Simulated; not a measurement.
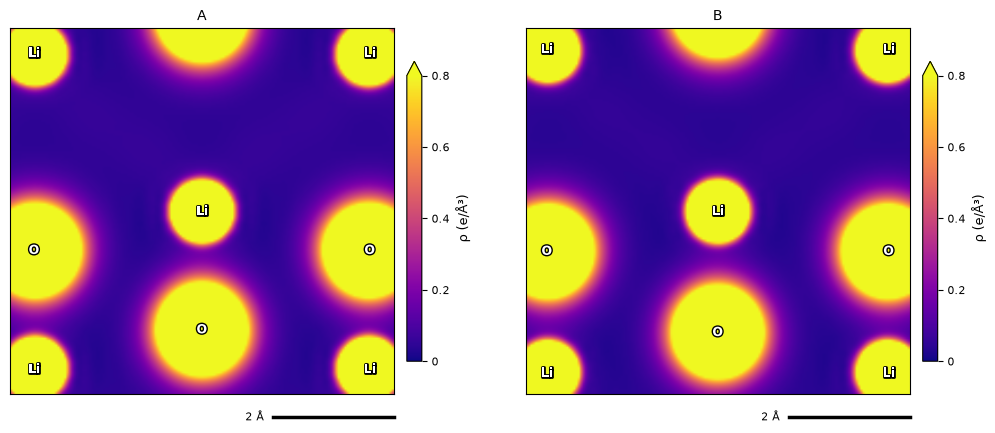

LiNbO3. The valence pseudo-density of two cells that differ in size, on the (101) plane of each (indices in the axes of the calculation cell), at one length scale and on one colour scale: B has 11.8 Å³ an atom and A 11.1.

Theory: DFT LDA, scalar-relativistic, plane waves, PAW.

**What changes from the larger cell to the smaller?**

From the larger cell to the smaller, the shortest Li–O contact goes from 2.01 to 1.97 Å, and the density at its midpoint from 0.32 to 0.35 e/Å³; the pressure goes from −24 to −16 GPa; the Kohn–Sham gap goes from 2.2 eV to 2.4 eV.

PAW datasets: the set soft_1.

Time and hardware: two timed runs behind this (LDA single point; inputs of 10 atoms) took 16 s of wall time each, on 2 threads of Arm Neoverse N1. The hosts were shared, so the times are rough. The program was a development build.
